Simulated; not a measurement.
## A series of single points on NiSi₂

System: NiSi₂ (Fmmm, 3 atoms in the cell).
Method: DFT PBE, scalar-relativistic, plane waves, PAW, no spin polarisation.

The 7 runs differ only in the geometry, by a strain of the cell at fixed fractional positions. Against run 4, the strain is εxx = −0.99 η and εyy = η. The structure derives from an entry of the Crystallography Open Database.

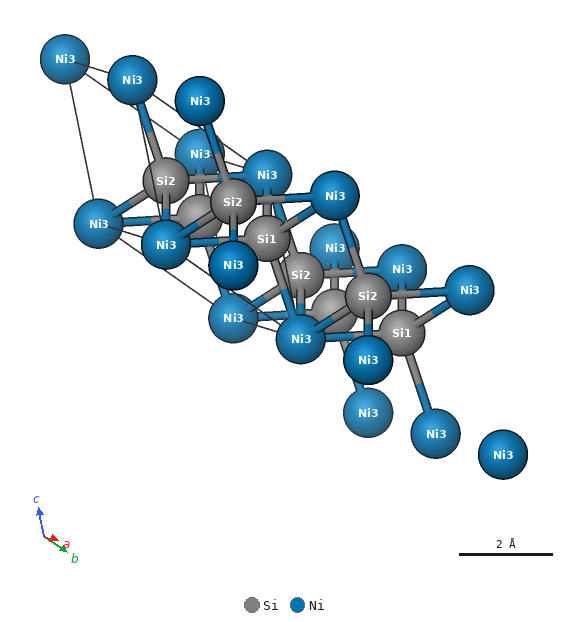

Figure 1. The structure of run 4 (ball-and-stick view of the reduced cell, repeated 2 × 2 × 1, seen slightly off an axis; atoms are numbered from 1 in the order of the input).

## Input of run 4
```yaml
crystal:
  lattice:
    - [0.0, 2.7097958359, 2.7234129004]
    - [2.7370299649, 0.0, 2.7234129004]
    - [2.7370299649, 2.7097958359, 0.0]
  atoms:
    - { symbol: Si, position: [0.25, 0.25, 0.25] }
    - { symbol: Si, position: [0.75, 0.75, 0.75] }
    - { symbol: Ni, position: [0.0, 0.0, 0.0] }
basis:
  ecutwfc: 420
kpoints:
  mp_grid: { grid: [16, 16, 16] }
hamiltonian:
  xc: pbe
scf:
  occupations: { method: gaussian, width: 0.15 }
output:
  forces: true
  stress: true
  eigenvalues: true
```

Command:
```bash
dft run input.yaml --threads 1 --pin off --max-ram 2560MiB --backend cpu --events-out ev --progress --plain --runs-dir out
```

Run 3 differs from it as follows:
```diff
-    - [0.0, 2.7097958359, 2.7234129004]
-    - [2.7370299649, 0.0, 2.7234129004]
-    - [2.7370299649, 2.7097958359, 0.0]
+    - [0.0, 2.7029873036, 2.7234129004]
+    - [2.7438384972, 0.0, 2.7234129004]
+    - [2.7438384972, 2.7029873036, 0.0]
```

## Results, with one run withheld

| run | strain parameter η (%) | free energy per atom, from the lowest run given (meV) | pressure (GPa) |
| --- | --- | --- | --- |
| 1 | −1.2563 | 1.24 | −0.06 |
| 2 | −1.0050 | 0.90 | −0.07 |
| 3 | −0.2513 | ? | ? |
| 4 | 0.0000 | 0.07 | −0.10 |
| 5 | 0.2513 | 0.00 | −0.10 |
| 6 | 1.5075 | 0.38 | −0.08 |
| 7 | 2.5126 | 1.64 | −0.04 |

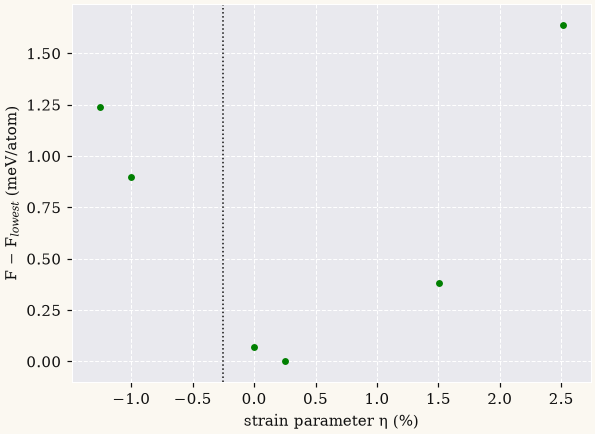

Figure 2. Free energy per atom of the runs given; the dotted line marks run 3.

Fit the runs given and predict run 3.

A cubic polynomial in the coordinate, fitted to the 6 runs given, misses them by at most 0.01 meV per atom. With x = η − 0.3350, it reads F = −0.020041 − 0.14174 x + 0.41079 x² + 0.0019648 x³ (meV per atom). At run 3 it gives 0.20 meV per atom, and the run itself gives 0.20. The fit has its minimum at η = 0.5073 %.

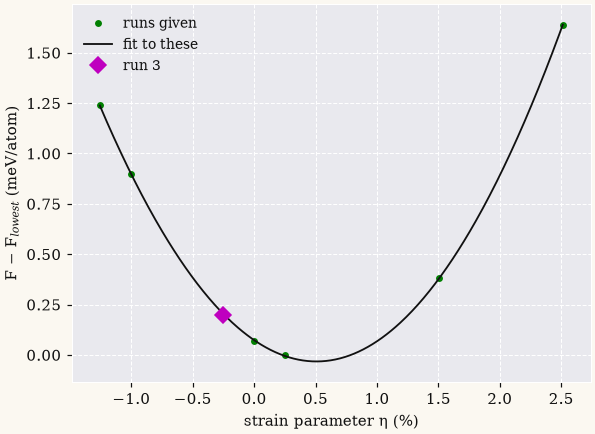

Figure 3. The fit and the withheld run.

## Output, shortened to warnings, some set-up lines, iterations and results (run 3)
```
Basis set: ecut = 420 eV, 781 PW (Γ), exchange–correlation on 54×54×54 points (8 copies of the dense FFT grid, shifted against one another)
Symmetry: 8 space group operations
k-points: 621 of 4096
Initial density: superposition of atomic densities (neutral atoms: chi_scale 0, normalization atom), corrected by the library's trained network
[...]
SCF iter   1: F=—  HF=-7112.410406 eV  |F-HF|=—  |Δ(HF+E_count)|=         —  Δρ=1.07e-2  dr2=3.27e-2  ethr=1.77e-3  ⟨swp⟩=5.0  Hψ=53680  notcnv=0
SCF iter   2: F=—  HF=-7112.407866 eV  |F-HF|=—  |Δ(HF+E_count)|=   2.54e-3  Δρ=3.28e-3  dr2=4.00e-3  ethr=1.26e-4  ⟨swp⟩=1.0  Hψ=15527  notcnv=0  defer=1
SCF iter   3: F=—  HF=-7112.407472 eV  |F-HF|=—  |Δ(HF+E_count)|=   3.95e-4  Δρ=8.48e-4  dr2=3.52e-4  ethr=1.54e-5  ⟨swp⟩=1.0  Hψ=10538  notcnv=0  defer=1
SCF iter   4: F=—  HF=-7112.407475 eV  |F-HF|=—  |Δ(HF+E_count)|=   3.47e-6  Δρ=2.51e-4  dr2=2.35e-5  ethr=1.35e-6  ⟨swp⟩=2.7  Hψ=16600  notcnv=0  defer=1
SCF iter   5: F=—  HF=-7112.407493 eV  |F-HF|=—  |Δ(HF+E_count)|=   1.75e-5  Δρ=7.38e-5  dr2=3.58e-6  ethr=9.05e-8  ⟨swp⟩=2.1  Hψ=13541  notcnv=0  defer=1
SCF iter   6: F=—  HF=-7112.407495 eV  |F-HF|=—  |Δ(HF+E_count)|=   2.22e-6  Δρ=2.18e-5  dr2=2.98e-7  ethr=1.38e-8  ⟨swp⟩=2.2  Hψ=15391  notcnv=0  defer=1
SCF iter   7: F=-7112.407495 eV  HF=-7112.407495 eV  |F-HF|=5.10e-8  |Δ(HF+E_count)|=   1.40e-7  Δρ=1.30e-5  dr2=7.63e-8  ethr=3.85e-10  ⟨swp⟩=5.3  Hψ=47398  notcnv=0
SCF 1 converged in 7 iterations: F = -7112.407495 eV  dr2 = 7.63e-8
SCF converged after 7 iterations
Free energy (F): -7112.407495 eV
Harris-Foulkes:  -7112.407495 eV  (|F-HF|=5.10e-8)
Internal energy: -7112.396958 eV  (E = F + TS)
E sigma→0 (E₀):  -7112.402226 eV
Entropy (-TS):   -0.010537 eV (-3.512 meV/atom)
Fermi energy:    12.871204 eV
--- Per-component energies (eV) ---
  E_band       = -351.529831
  E_kinetic    = 369.175892
  E_local      = -4935.397503  (includes V_loc(G=0)·N_el)
  E_nonlocal   = 679.673203
  E_hartree    = 2133.403371
  E_xc         = -198.782338
  E_vxc        = -207.829252  (∫ρ·V_xc dr)
  E_paw        = -2651.482689  (= ΣΔE_a)
  E_vpaw       = -523.934972  (= ΣTr[D̂ρ^β])
  E_aug_tail   = 0.000534  (compensation charges beyond the density's cutoff)
  E_ewald      = -2508.987429
  E_smearing   = -0.010537  (= −TS)
  E_closure    = -0.000000  (closes the sum)
  Σ components = -7112.407495   (vs F -7112.407495, Δ=0.00e0)
--- Forces (eV/Å), atoms counted from 1 ---
  atom   1  Si     0.00000000     0.00000000     0.00000000
  atom   2  Si     0.00000000    -0.00000000    -0.00000000
  atom   3  Ni     0.00000000    -0.00000000     0.00000000
  max |Σ_I F_I| component: 1.58e-30 eV/Å
--- Stress (GPa, compression-positive) ---
       -0.451966      -0.000000      -0.000000
       -0.000000       0.267637      -0.000000
       -0.000000      -0.000000      -0.089456
  P = ⅓ Tr σ = -0.0913 GPa (-0.913 kbar)
```

Notes: The run has no spin polarisation, so a magnetic state may lie lower.

Timing: 7 timed runs behind this (PBE single point; inputs of 3 atoms) needed 14 to 15 s of wall time each (median 14 s), on one thread of Intel Xeon Platinum 8488C (Sapphire Rapids). The hosts were shared, and the program was a development build.
